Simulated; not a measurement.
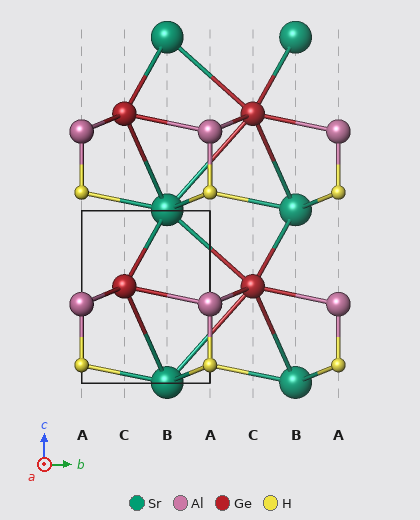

Projection along an edge of the hexagonal mesh, stacking direction c upwards. The dashed lines mark the three columns A (0, 0), B (1/3, 2/3) and C (2/3, 1/3). The sequence starts with the first layer at or above the cell's origin.

SrAlGeH. Coordinates: the input geometry of an electronic-structure calculation (not necessarily at equilibrium).

> List the layers of one repeat.

Sr(B) – H(A) – Al(A) – Ge(C) (four layers in 4.97 Å).

Run time: the PBEsol single point behind this (4 atoms in its input) took 13 s of wall time on one thread (processor not recorded). The program was a development build.
